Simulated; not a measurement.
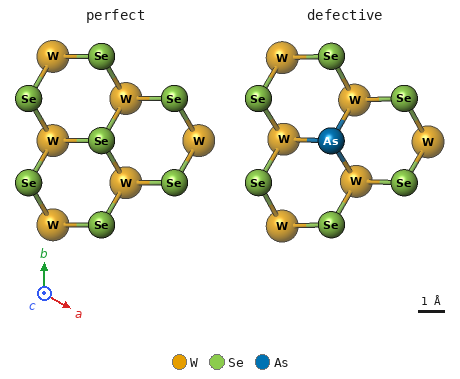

Left: perfect WSe2. Right: the same region with one point defect, after relaxing the atoms in a supercell of 24 sites. The picture is a ball-and-stick view of the atoms within 4.6 Å of one point, in a slice 4.2 Å thick across the line of sight, seen along the c axis.

Theory: DFT PBE+D3(BJ), scalar-relativistic, plane waves, PAW. (plane-wave cutoff 420 eV; k-point mesh 3 × 3 × 2; occupations gaussian; smearing width 0.01 eV; mesh shifted by (0, 0, 0.5); no spin polarisation) The cell is small and the k-mesh coarse, so the numbers are rough. A uniform background neutralises the charged cell. The axes drawn are those of the host's conventional cell.

Question: What kind of defect was made?

Answer: A selenium atom is replaced by arsenic.

The charge state of the cell is +1.

Question: What does the relaxation do around it?

Answer: In the host the Se atom has 3 W at 2.53 Å; the As atom ends with 3 W at 2.56 to 2.57 Å. Of the host's atoms, a tungsten atom moves furthest from its site, by 0.08 Å. The As atom itself moves about 0.11 Å from where it was put, the exact value depending on how a shift of the host is counted.

Wall-clock times with 24 atoms in the input, where recorded: PBE+D3(BJ) single point, 4.4 s; PBE+D3(BJ) relaxation, 3.8 min. They ran on 4 threads of Intel Xeon 6975P-C (Granite Rapids). This isn't a like-for-like benchmark. The machines were shared with other jobs. The program was a development build.
